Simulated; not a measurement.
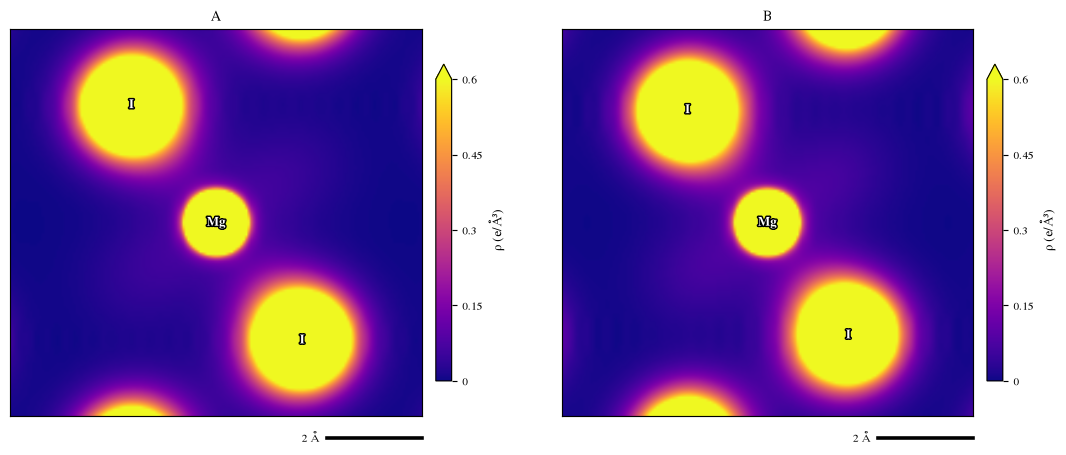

MgI$_{2}$. The valence charge density (pseudo) of two cells that differ in size, on the (110) plane of each (indices in the axes of the calculation cell), at one length scale and on one colour scale; one has 36.7 and the other 41.8 Å³ an atom.

Theory: DFT PBE, scalar-relativistic, plane waves, PAW.

The larger cell:

```xyz
3
Lattice="4.2735 0.0000 0.0000 -2.1367 3.7009 0.0000 0.0000 0.0000 7.9348" Properties=species:S:1:pos:R:3 pbc="T T T"
Mg    0.0000    0.0000    0.0000
I     0.0000    2.4673    6.1443
I     2.1368    1.2336    1.7905
```

The smaller cell: a = 4.092 Å, b = 4.092 Å, c = 7.598 Å, α = 90.00°, β = 90.00°, γ = 120.00°.

> Which panel shows the smaller cell, and what does the compression change?

Panel B is the smaller cell, by 12 % in volume. From the larger cell to the smaller, the shortest Mg–I contact goes from 3.05 to 2.90 Å, and the density at its midpoint from 0.22 to 0.27 e/Å³; the pressure goes from −2.0 to 1.5 GPa; the Kohn–Sham gap goes from 3.3 eV to 3.6 eV.

Run times: of two timed runs behind this (PBE single point; inputs of 3 atoms), the shorter took 2.1 s of wall time and the longer 2.2 s, on one thread of AMD EPYC 9R45 (Zen 5). The hosts were shared with other jobs. The program was a development build.
